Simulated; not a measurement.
System: BaTiO₃, space group P4mm (No. 99).

Starting cell:
```xyz
5
Lattice="3.9998 0.0000 0.0000 0.0000 3.9998 0.0000 0.0000 0.0000 4.0180" Properties=species:S:1:pos:R:3 pbc="T T T"
Ba    0.0000    0.0000    0.0000
Ti    1.9999    1.9999    1.9367
O     1.9999    1.9999    0.0643
O     1.9999    0.0000    2.0693
O     0.0000    1.9999    2.0693
```

One of the inputs:
```
crystal:
  lattice:
    - [4.0262895137, 0.0, 0.0]
    - [0.0, 4.0262895137, 0.0]
    - [0.0, 0.0, 4.044610047]
  atoms:
    - { symbol: Ba, position: [0.0, 0.0, 0.0] }
    - { symbol: Ti, position: [0.5, 0.5, 0.482] }
    - { symbol: O, position: [0.5, 0.5, 0.016] }
    - { symbol: O, position: [0.5, 0.0, 0.515] }
    - { symbol: O, position: [0.0, 0.5, 0.515] }
kpoints:
  mp_grid: { grid: [7, 7, 7] }
scf:
  occupations: { method: fermi_dirac, width: 0.08 }
hamiltonian:
  xc: pbesol
  pseudopotentials: { kind: paw }
output:
  forces: true
  stress: true
  eigenvalues: true
  efg: { contact_densities: true }
```

Run as:
```bash
dft run input.yaml --threads 2 --pin off --max-ram 8192MiB --backend cpu --events-out ev --progress --plain --runs-dir out
```

How it was computed, with an electronic-structure code: periodic Kohn-Sham DFT of a crystal at fixed atoms, scaled to the stated factor times the given cell; pressure positive in compression. Level: PBEsol.

method frozen-core PAW; relativity scalar; k mesh 7×7×7; occupations Fermi–Dirac; smearing width 0.08 eV; wave cutoff 420 eV; PAW set soft_2.

V(given) is 12.86 Å³/atom.

What does the calculation give for the pressure and largest field gradient Vzz against V/V(given)? The V/V(given) takes the values 0.96, 0.99, 1.02, 1.06.

The pressure falls from 3.6 GPa at V/V(given) 0.96 to −11.8 GPa at 1.06, and changes sign near 0.98. The largest field gradient Vzz rises from 2.282 1e21 V/m² at V/V(given) 0.96 to 3.092 1e21 V/m² at 1.06.

```
V/V(given)  pressure (GPa)  largest field gradient Vzz (1e21 V/m²)
      0.96             3.6                                   2.282
      0.99            -1.9                                   2.539
      1.02            -6.7                                   2.784
      1.06           -11.8                                   3.092
```

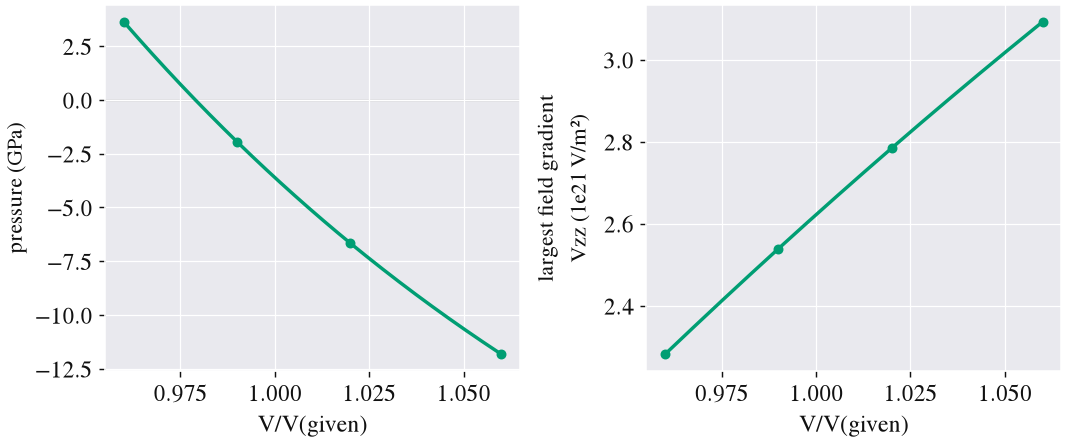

Caveats: PAW files made with PBE; field gradient without spin-orbit coupling on heavy atoms; no spin-orbit coupling on heavy atoms; the atomic fractions, and in a volume scan the shape, are frozen while scaling, which makes layered, chain and framework solids too stiff.

Cost: 4 timed runs behind this (inputs of 5 atoms) took 3.1 to 3.5 s of wall time each, on 2 threads of Intel Xeon 6975P-C (Granite Rapids). The hosts were shared, and the program was a development build.
